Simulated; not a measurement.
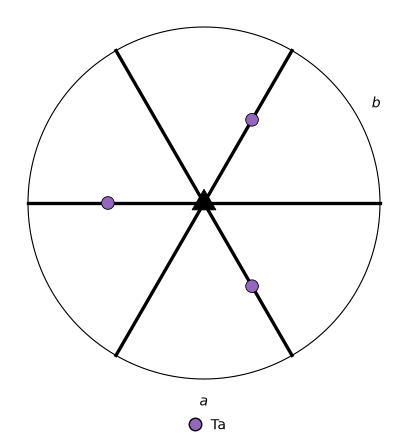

For TaO₂, the geometry relaxed with the program, DFT PBEsol, scalar-relativistic, plane waves, PAW; the starting structure was generated, so it need not be a known form of this composition: directions from one oxygen atom at (1/3, 2/3, 0.927) to its bonded neighbours, in stereographic projection down c (filled: above the plane of the page or in it, open: below). All values are computed from the atomic coordinates in the standard setting (tolerance 0.002 Å).

Neighbours are counted up to 2.64 Å for Ta. The symmetry elements of the site are drawn in: heavy lines are mirror planes (a heavy rim: a mirror in the plane of the page); lens, triangle, square and hexagon are 2-, 3-, 4- and 6-fold axes, a lens in an open square is −4, a triangle in an open hexagon −6; thin dashed diameters join the ends of axes that lie in the page; a small open circle marks inversion.

```
CELL_PARAMETERS angstrom
3.01047 0.00000 0.00000
-1.50524 2.60715 0.00000
0.00000 0.00000 15.20690
ATOMIC_POSITIONS crystal
Ta 0.00000 0.00000 0.00000
O 0.33333 0.66667 0.92653
O 0.00000 0.00000 0.74014
Ta 0.66667 0.33333 0.33333
O 0.00000 0.00000 0.25986
O 0.66667 0.33333 0.07347
Ta 0.33333 0.66667 0.66667
O 0.66667 0.33333 0.59319
O 0.33333 0.66667 0.40681
```

Q: How many neighbours are there, and at what angles?

A: 3: 3 Ta at 2.07 Å. Angles between bonds: 94° (3×).

Q: What is the site's symmetry in the crystal?

A: Point group 3m (C3v), order 6: one threefold axis, three mirror planes. In R-3m, No. 166, hexagonal axes this is Wyckoff position 6c.

Time and hardware: the PBEsol cell relaxation behind this (3 atoms in its input) took 97 s of wall time on one thread (processor not recorded). The program was a development build.
